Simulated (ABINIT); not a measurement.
Run report: KMgF3, optical-spectrum calculation (part 2 of 2)

The same run, continued: KMgF3 (Pm-3m, 5 atoms in the cell); Kohn-Sham DFT of a periodic cell, PBE, PseudoDojo NC SR PBE v0.4.1 standard, no spin polarisation (ABINIT 10.8.3); cutoff 1088.46 eV, 8×8×8 k-mesh, fixed occupations. The structure derives from an entry of the Crystallography Open Database.

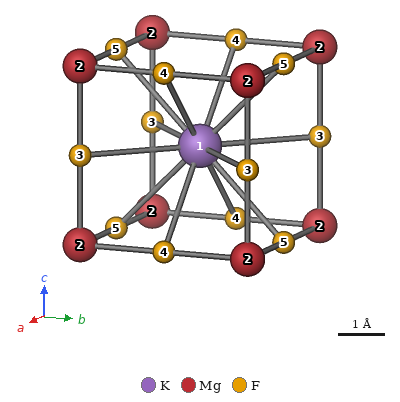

*The structure as given in the input (ball-and-stick view of the cell of the calculation, seen slightly off an axis; atoms are numbered from 1 in the order of the input). An atom can appear more than once, as a periodic image.*

### What the program printed, continued
```
 Mean square residual over all n,k,spin=   20.808E-18; max=  72.995E-18
 reduced coordinates (array xred) for    5 atoms
       0.500000000000      0.500000000000      0.500000000000
       0.000000000000      0.000000000000      0.000000000000
       0.000000000000      0.000000000000      0.500000000000
       0.000000000000      0.500000000000      0.000000000000
       0.500000000000      0.000000000000      0.000000000000
 rms dE/dt=  0.0000E+00; max dE/dt=  0.0000E+00; dE/dt below (all hartree)
    1       0.000000000000      0.000000000000      0.000000000000
    2       0.000000000000      0.000000000000      0.000000000000
    3       0.000000000000      0.000000000000      0.000000000000
    4       0.000000000000      0.000000000000      0.000000000000
    5       0.000000000000      0.000000000000      0.000000000000

 cartesian coordinates (angstrom) at end:
    1      1.99294999863583     1.99294999863583     1.99294999863583
    2      0.00000000000000     0.00000000000000     0.00000000000000
    3      0.00000000000000     0.00000000000000     1.99294999863583
    4      0.00000000000000     1.99294999863583     0.00000000000000
    5      1.99294999863583     0.00000000000000     0.00000000000000

 cartesian forces (hartree/bohr) at end:
    1     -0.00000000000000    -0.00000000000000    -0.00000000000000
    2     -0.00000000000000    -0.00000000000000    -0.00000000000000
    3     -0.00000000000000    -0.00000000000000    -0.00000000000000
    4     -0.00000000000000    -0.00000000000000    -0.00000000000000
    5     -0.00000000000000    -0.00000000000000    -0.00000000000000
 frms,max,avg= 0.0000000E+00 0.0000000E+00   0.000E+00  0.000E+00  0.000E+00 h/b

 cartesian forces (eV/Angstrom) at end:
    1     -0.00000000000000    -0.00000000000000    -0.00000000000000
    2     -0.00000000000000    -0.00000000000000    -0.00000000000000
    3     -0.00000000000000    -0.00000000000000    -0.00000000000000
    4     -0.00000000000000    -0.00000000000000    -0.00000000000000
    5     -0.00000000000000    -0.00000000000000    -0.00000000000000
 frms,max,avg= 0.0000000E+00 0.0000000E+00   0.000E+00  0.000E+00  0.000E+00 e/A
 length scales=  1.000000000000  1.000000000000  1.000000000000 bohr
              =  0.529177210544  0.529177210544  0.529177210544 angstroms
 Fermi (or HOMO) energy (hartree) =   0.02941   Average Vxc (hartree)=  -0.36155
 Eigenvalues (hartree) for nkpt=  20  k points:
 kpt#   1, nband= 20, wtk=  0.01563, kpt=  0.0625  0.0625  0.0625 (reduced coord)
  -2.57286   -1.35212   -1.35212   -1.35212   -0.91135   -0.70563   -0.68242   -0.68242
  -0.30479   -0.30479   -0.30425   -0.06006   -0.05620   -0.05620    0.00567    0.00567
   0.00836    0.01349    0.01791    0.01791
 prteigrs : prtvol=0 or 1, do not print more k-points.

--- !EnergyTerms
iteration_state     : {dtset: 1, }
comment             : Components of total free energy in Hartree
kinetic             :  9.32371138868374E+01
hartree             :  4.93607106512568E+01
xc                  : -3.11790348743028E+01
Ewald energy        : -1.00018335343622E+02
psp_core            :  3.02163818442691E+00
local_psp           : -1.56449358947436E+02
non_local_psp       : -2.17350600852087E+01
total_energy        : -1.63762326528048E+02
total_energy_eV     : -4.45619991969518E+03
band_energy         : -2.13539142389501E+01
...

 Cartesian components of stress tensor (hartree/bohr^3)
  sigma(1 1)= -1.17237591E-04  sigma(3 2)=  0.00000000E+00
  sigma(2 2)= -1.17237591E-04  sigma(3 1)=  0.00000000E+00
  sigma(3 3)= -1.17237591E-04  sigma(2 1)=  0.00000000E+00

-Cartesian components of stress tensor (GPa)         [Pressure=  3.4492E+00 GPa]
- sigma(1 1)= -3.44924901E+00  sigma(3 2)=  0.00000000E+00
- sigma(2 2)= -3.44924901E+00  sigma(3 1)=  0.00000000E+00
- sigma(3 3)= -3.44924901E+00  sigma(2 1)=  0.00000000E+00

================================================================================
== DATASET  2 ==================================================================

--- !DatasetInfo
iteration_state: {dtset: 2, }
dimensions: {natom: 5, nkpt: 20, mband: 32, nsppol: 1, nspinor: 1, nspden: 1, mpw: 5180, }
cutoff_energies: {ecut:  40.0, pawecutdg:  -1.0, }
electrons: {nelect:   4.00000000E+01, charge:   0.00000000E+00, occopt:   1.00000000E+00, tsmear:   1.00000000E-02, }
meta: {optdriver: 0, ionmov: 0, optcell: 0, iscf: -2, paral_kgb: 0, }
...

 mkfilename : getden/=0, take file _DEN from output of DATASET   1.

 Exchange-correlation functional for the present dataset will be:
  GGA: Perdew-Burke-Ernzerhof functional - ixc=11
  J.P.Perdew, K.Burke, M.Ernzerhof, PRL 77, 3865 (1996)

 Real(R)+Recip(G) space primitive vectors, cartesian coordinates (Bohr,Bohr^-1):
 R(1)=  7.5322594  0.0000000  0.0000000  G(1)=  0.1327623  0.0000000  0.0000000
 R(2)=  0.0000000  7.5322594  0.0000000  G(2)=  0.0000000  0.1327623  0.0000000
 R(3)=  0.0000000  0.0000000  7.5322594  G(3)=  0.0000000  0.0000000  0.1327623
 Unit cell volume ucvol=  4.2734222E+02 bohr^3
 Angles (23,13,12)=  9.00000000E+01  9.00000000E+01  9.00000000E+01 degrees

 getcut: wavevector=  0.0000  0.0000  0.0000  ngfft=  45  45  45
         ecut(hartree)=     40.000   => boxcut(ratio)=   2.05179
--------------------------------------------------------------------------------

================================================================================
 Non-SCF case, kpt    1 (  0.06250  0.06250  0.06250), residuals and eigenvalues=
  1.56E-13  2.69E-13  9.48E-13  2.33E-13  4.34E-13  8.46E-13  4.35E-13  5.82E-13
  9.74E-13  4.88E-13  1.57E-13  2.42E-13  4.42E-13  2.68E-13  7.25E-13  4.54E-13
  4.74E-13  4.14E-13  3.10E-13  2.20E-13  5.70E-13  3.76E-13  3.97E-13  5.97E-13
  6.73E-13  7.32E-13  7.34E-13  2.00E-13  7.72E-11  1.75E-10  8.38E-06  2.37E-09
 -2.5729E+00 -1.3521E+00 -1.3521E+00 -1.3521E+00 -9.1135E-01 -7.0563E-01
 -6.8242E-01 -6.8242E-01 -3.0479E-01 -3.0479E-01 -3.0425E-01 -6.0060E-02
 -5.6203E-02 -5.6203E-02  5.6732E-03  5.6732E-03  8.3635E-03  1.3487E-02
  1.7911E-02  1.7911E-02  3.0821E-01  4.0644E-01  4.0644E-01  4.8191E-01
  4.8191E-01  4.8344E-01  5.4799E-01  6.4806E-01  6.4806E-01  6.5743E-01
  7.2610E-01  7.4024E-01
 prteigrs : prtvol=0 or 1, do not print more k-points.

--- !ResultsGS
iteration_state: {dtset: 2, }
comment   : Summary of ground state results
lattice_vectors:
- [  7.5322594,   0.0000000,   0.0000000, ]
- [  0.0000000,   7.5322594,   0.0000000, ]
- [  0.0000000,   0.0000000,   7.5322594, ]
lattice_lengths: [   7.53226,    7.53226,    7.53226, ]
lattice_angles: [ 90.000,  90.000,  90.000, ] # degrees, (23, 13, 12)
lattice_volume:   4.2734222E+02
convergence: {deltae:  0.000E+00, res2:  0.000E+00, residm:  9.925E-13, diffor:  0.000E+00, }
etotal    :  -1.63762327E+02
entropy   :   0.00000000E+00
fermie    :   2.94138287E-02
cartesian_stress_tensor: null
pressure_GPa: null
xred      :
- [  5.0000E-01,   5.0000E-01,   5.0000E-01,  K]
- [  0.0000E+00,   0.0000E+00,   0.0000E+00, Mg]
- [  0.0000E+00,   0.0000E+00,   5.0000E-01,  F]
- [  0.0000E+00,   5.0000E-01,   0.0000E+00,  F]
- [  5.0000E-01,   0.0000E+00,   0.0000E+00,  F]
cartesian_forces: null
force_length_stats: {min: null, max: null, mean: null, }
...

 Integrated electronic density in atomic spheres:
 ------------------------------------------------
 Atom  Sphere_radius  Integrated_density
    1        2.00000          6.95831081
    2        2.00000          8.36529027
    3        2.00000          7.09674369
    4        2.00000          7.09674369
    5        2.00000          7.09674369
================================================================================

 ----iterations are completed or convergence reached----

 Mean square residual over all n,k,spin=   49.164E-14; max=  99.247E-14
 reduced coordinates (array xred) for    5 atoms
       0.500000000000      0.500000000000      0.500000000000
       0.000000000000      0.000000000000      0.000000000000
       0.000000000000      0.000000000000      0.500000000000
       0.000000000000      0.500000000000      0.000000000000
       0.500000000000      0.000000000000      0.000000000000

 cartesian coordinates (angstrom) at end:
    1      1.99294999863583     1.99294999863583     1.99294999863583
    2      0.00000000000000     0.00000000000000     0.00000000000000
    3      0.00000000000000     0.00000000000000     1.99294999863583
    4      0.00000000000000     1.99294999863583     0.00000000000000
    5      1.99294999863583     0.00000000000000     0.00000000000000
 length scales=  1.000000000000  1.000000000000  1.000000000000 bohr
              =  0.529177210544  0.529177210544  0.529177210544 angstroms
 Eigenvalues (hartree) for nkpt=  20  k points:
 kpt#   1, nband= 32, wtk=  0.01563, kpt=  0.0625  0.0625  0.0625 (reduced coord)
  -2.57286   -1.35212   -1.35212   -1.35212   -0.91135   -0.70563   -0.68242   -0.68242
  -0.30479   -0.30479   -0.30425   -0.06006   -0.05620   -0.05620    0.00567    0.00567
   0.00836    0.01349    0.01791    0.01791    0.30821    0.40644    0.40644    0.48191
   0.48191    0.48344    0.54799    0.64806    0.64806    0.65743    0.72610    0.74024
 prteigrs : prtvol=0 or 1, do not print more k-points.

================================================================================
== DATASET  3 ==================================================================

--- !DatasetInfo
iteration_state: {dtset: 3, }
dimensions: {natom: 5, nkpt: 20, mband: 28, nsppol: 1, nspinor: 1, nspden: 1, mpw: 5180, }
cutoff_energies: {ecut:  40.0, pawecutdg:  -1.0, }
electrons: {nelect:   4.00000000E+01, charge:   0.00000000E+00, occopt:   1.00000000E+00, tsmear:   1.00000000E-02, }
meta: {optdriver: 8, wfk_task: 7, }
...

 mkfilename : getwfk/=0, take file _WFK from output of DATASET   2.

 Exchange-correlation functional for the present dataset will be:
  GGA: Perdew-Burke-Ernzerhof functional - ixc=11
  J.P.Perdew, K.Burke, M.Ernzerhof, PRL 77, 3865 (1996)

--------------------------------------------------------------------------------

 Computation of velocity matrix elements (DDK)

 Parameters extracted from the Abinit header:
    ecut:     40.0
    nkpt:    512
    mband:   32
    nsppol:  1
    nspinor: 1
    useylm:  0
    inclvkb: 2
    bmin: 1, bmax: 32
    Computing diagonal and off-diagonal matrix elements
    Between band index bmin: 1, bmax: 32

== END DATASET(S) ==============================================================
================================================================================

 -outvars: echo values of variables after computation  --------
            acell      1.0000000000E+00  1.0000000000E+00  1.0000000000E+00 Bohr
           etotal1    -1.6376232653E+02
           etotal3     0.0000000000E+00
            fcart1    -0.0000000000E+00 -0.0000000000E+00 -0.0000000000E+00
                      -0.0000000000E+00 -0.0000000000E+00 -0.0000000000E+00
                      -0.0000000000E+00 -0.0000000000E+00 -0.0000000000E+00
                      -0.0000000000E+00 -0.0000000000E+00 -0.0000000000E+00
                      -0.0000000000E+00 -0.0000000000E+00 -0.0000000000E+00
            fcart3     0.0000000000E+00  0.0000000000E+00  0.0000000000E+00
                       0.0000000000E+00  0.0000000000E+00  0.0000000000E+00
                       0.0000000000E+00  0.0000000000E+00  0.0000000000E+00
                       0.0000000000E+00  0.0000000000E+00  0.0000000000E+00
                       0.0000000000E+00  0.0000000000E+00  0.0000000000E+00
            rprim      7.5322593601E+00  0.0000000000E+00  0.0000000000E+00
                       0.0000000000E+00  7.5322593601E+00  0.0000000000E+00
                       0.0000000000E+00  0.0000000000E+00  7.5322593601E+00
           strten1    -1.1723759089E-04 -1.1723759089E-04 -1.1723759089E-04
                       0.0000000000E+00  0.0000000000E+00  0.0000000000E+00
           strten3     0.0000000000E+00  0.0000000000E+00  0.0000000000E+00
                       0.0000000000E+00  0.0000000000E+00  0.0000000000E+00
           xangst      1.9929499986E+00  1.9929499986E+00  1.9929499986E+00
                       0.0000000000E+00  0.0000000000E+00  0.0000000000E+00
                       0.0000000000E+00  0.0000000000E+00  1.9929499986E+00
                       0.0000000000E+00  1.9929499986E+00  0.0000000000E+00
                       1.9929499986E+00  0.0000000000E+00  0.0000000000E+00
             xred      5.0000000000E-01  5.0000000000E-01  5.0000000000E-01
                       0.0000000000E+00  0.0000000000E+00  0.0000000000E+00
                       0.0000000000E+00  0.0000000000E+00  5.0000000000E-01
                       0.0000000000E+00  5.0000000000E-01  0.0000000000E+00
                       5.0000000000E-01  0.0000000000E+00  0.0000000000E+00
 Calculation completed.
```

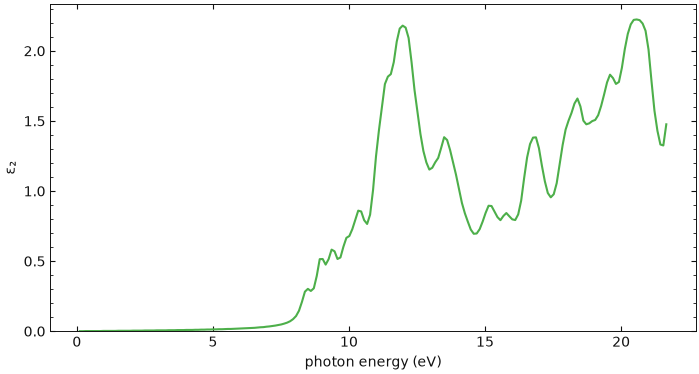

*Imaginary part of the dielectric function (first component that the program prints).*

The highest peak, 2.2, lies at 20.57 eV.

This output came from the following input.

### Input file
```
# Datasets
ndtset 3

# Pseudopotentials
pp_dirpath "./"
pseudos "K.upf, Mg.upf, F.upf"

# Structure
acell 3*1.0
rprim
     7.5322593601     0.0000000000     0.0000000000
     0.0000000000     7.5322593601     0.0000000000
     0.0000000000     0.0000000000     7.5322593601
ntypat 3
znucl 19 12 9
natom 5
typat 1 2 3 3 3
xred
            1/2            1/2            1/2
            0.0            0.0            0.0
            0.0            0.0            1/2
            0.0            1/2            0.0
            1/2            0.0            0.0

# Plane-wave basis
ecut 1088.455450 eV

# k points
ngkpt 8 8 8
nshiftk 1
shiftk 0.5 0.5 0.5
istwfk *1

# Exchange and correlation
ixc 11

# Bands and occupations
occopt 1

# SCF cycle
nstep 80
diemac 6.0

# Output
iomode 3
prteig 0
prtebands 0

# Dataset 1: ground state
nband1 20
tolvrs1 1.0e-12
prtden1 1
prtwf1 0
kptopt1 1

# Dataset 2: empty bands at fixed density
iscf2 -2
getden2 1
nband2 32
nbdbuf2 4
tolwfr2 1.0e-12
nstep2 120
prtden2 0
kptopt2 1

# Dataset 3: wave functions and velocity matrix elements in the full zone
optdriver3 8
wfk_task3 "wfk_optics_fullbz"
getwfk3 2
nband3 28
kptopt3 1
prtevk3 1
inclvkb3 2
```

### File optic.abi
```
&FILES
 ddkfile_1 = 'runo_DS3_1_EVK.nc',
 ddkfile_2 = 'runo_DS3_2_EVK.nc',
 ddkfile_3 = 'runo_DS3_3_EVK.nc',
 wfkfile = 'runo_DS3_WFK.nc'
/
&PARAMETERS
 broadening = 0.007350,
 domega = 0.002,
 maxomega = 0.8,
 scissor = 0.018375,
 tolerance = 0.002
/
&COMPUTATIONS
 num_lin_comp = 1,
 lin_comp = 11,
 num_nonlin_comp = 0
/
```

Run as:
```bash
abinit run.abi > log 2>&1
optic optic.abi > optic.log 2>&1
```

### Key numbers

- outcome: converged
- space group (tolerance 0.01 Å): Pm-3m (221)
- electrons treated: 40
- free energy: −4456.1999 eV
- Fermi energy: 0.800 eV
- pressure: 3.45 GPa
- largest force (length of the vector): under 0.001 eV/Å
- hardware: 1 thread of Intel Xeon (Sapphire Rapids), 32 GiB of memory available, shared host
